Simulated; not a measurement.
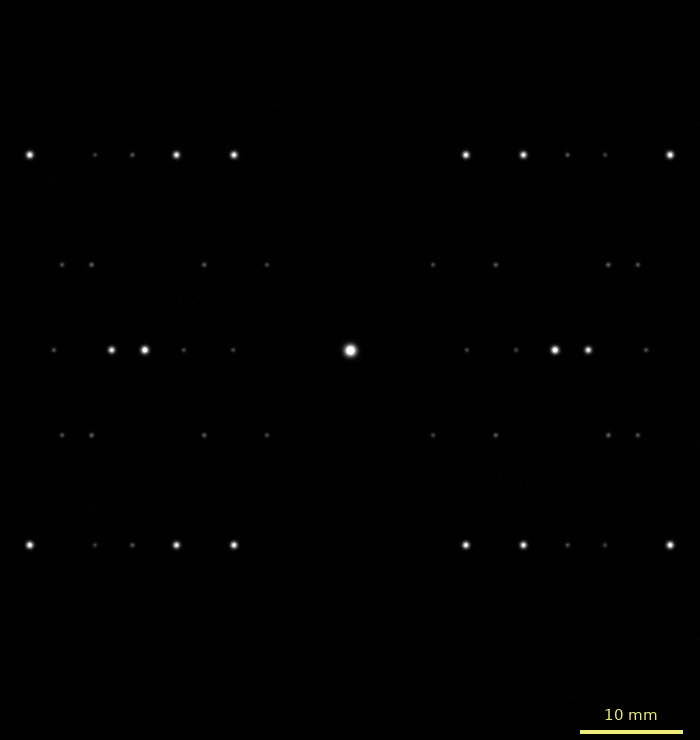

Simulated X-ray rotation photograph: Cu Kα radiation (λ = 1.5418 Å), cylindrical film of radius 30.0 mm unrolled, rotation axis vertical and normal to the beam, kinematic intensities without Lorentz or polarisation factors, the film spanning ±63° about the beam; spots down to d = 1.43 Å.

**What lattice repeat along the rotation axis do the layer lines give?**

The first layer line lies 8.4 mm from the equator, so tan ν = 0.280, sin ν = 0.270 and the period is λ/sin ν = 5.71 Å. Further lines follow at 19.2 mm.

The crystal is YbPd3, space group Pm-3m (No. 221), a = 4.04 Å. Structure: the input geometry of an electronic-structure calculation (not necessarily at equilibrium).

**About which axis was it rotated?**

About [110] (or an equivalent direction), whose length in the conventional cell is 5.713 Å.

Run time: the calculation behind this (4 atoms in its input) took 30 s of wall time on 2 threads (processor not recorded). The program was a development build.
